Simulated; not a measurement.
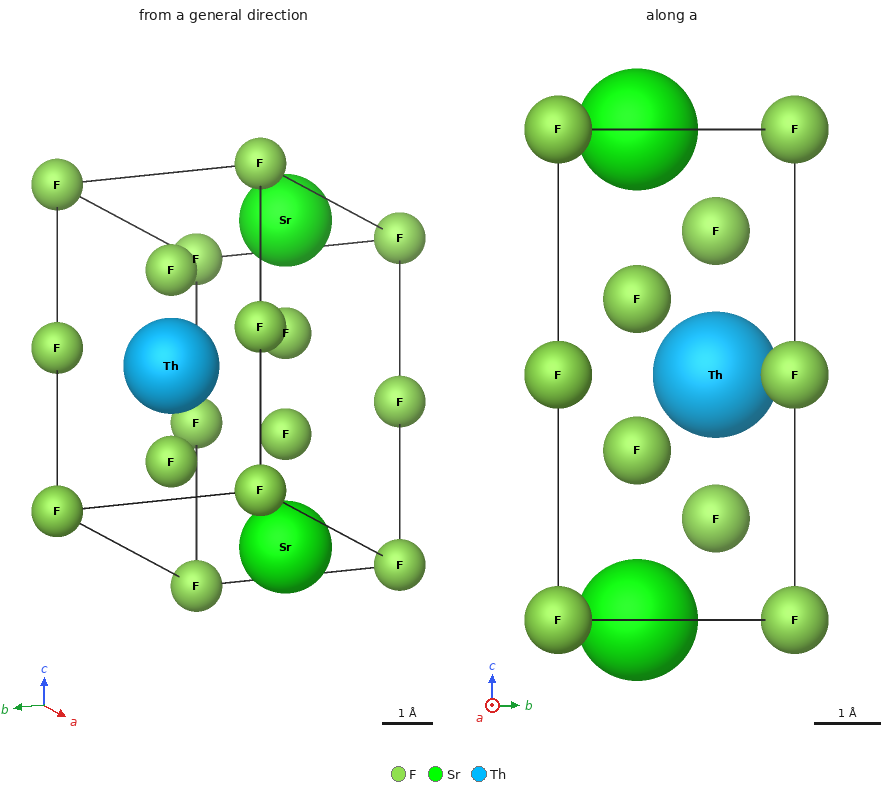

This spheres-only model is shown from a general direction and along the a axis. Atoms at the boundary of the conventional unit cell (the box) are drawn once for each face, edge or corner they touch.

Cell dimensions are a = 4.187 Å, b = 4.187 Å, c = 7.523 Å, α = 90.00°, β = 90.00°, γ = 120.00°.

Question: What composition does the cell have?

Answer: SrThF6. The cell holds 1 Sr, 1 Th, 6 F, counting shared atoms by their share.

Question: State the space group and its number.

Answer: P-6m2 (No. 187).

The initial geometry was a structure listed in the Materials Project. It was relaxed at fixed volume with DFT PBE, scalar-relativistic, plane waves, PAW.

The PBE fixed-volume relaxation behind this (8 atoms in its input) took 10 s of wall time on 8 threads of Arm Neoverse N1. The host was shared, and the program was a development build.
